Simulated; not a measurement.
System: AlRh, space group Pm-3m (No. 221).

Structure:
```
Al Rh
1.0
     2.97732    0.00000    0.00000
     0.00000    2.97732    0.00000
     0.00000    0.00000    2.97732
Al Rh
1 1
Direct
  0.00000 0.00000 0.00000
  0.50000 0.50000 0.50000
```

Method: periodic Kohn-Sham DFT of a crystal at fixed atoms, scaled to the stated factor times the given cell; pressure positive in compression. Level: r2SCAN.

method frozen-core PAW; relativity scalar; k mesh 11×11×11; occupations Fermi–Dirac; smearing width 0.03 eV; wave cutoff 500 eV; PAW set soft_2.

V(given) is 13.20 Å³/atom.

Predict the pressure against V/V(given). The V/V(given) takes the values 0.950, 0.975, 1.000, 1.025, 1.050.

The pressure falls from 12.5 GPa at V/V(given) 0.950 to −9.2 GPa at 1.050, and changes sign near 1.001. The volume at zero pressure from a fit of the pressures is 13.2 Å³/atom. The bulk modulus from that fit is 215 GPa.

```tsv
V/V(given)	pressure (GPa)
0.950	12.5
0.975	5.9
1.000	0.2
1.025	-4.9
1.050	-9.2
```

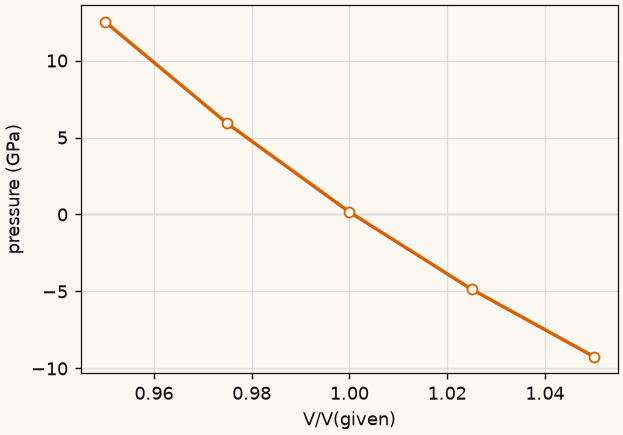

Limits of the calculation: PAW files made with PBE.

Cost: 5 timed runs behind this (inputs of 2 atoms) needed 4.7 to 16 s of wall time each (median 4.8 s), on one thread (processor not recorded). Launch command: `dft run input.yaml --threads 1 --pin off --max-ram 2048MiB --backend cpu --events-out ev --progress --plain --runs-dir out`. The program was a development build.
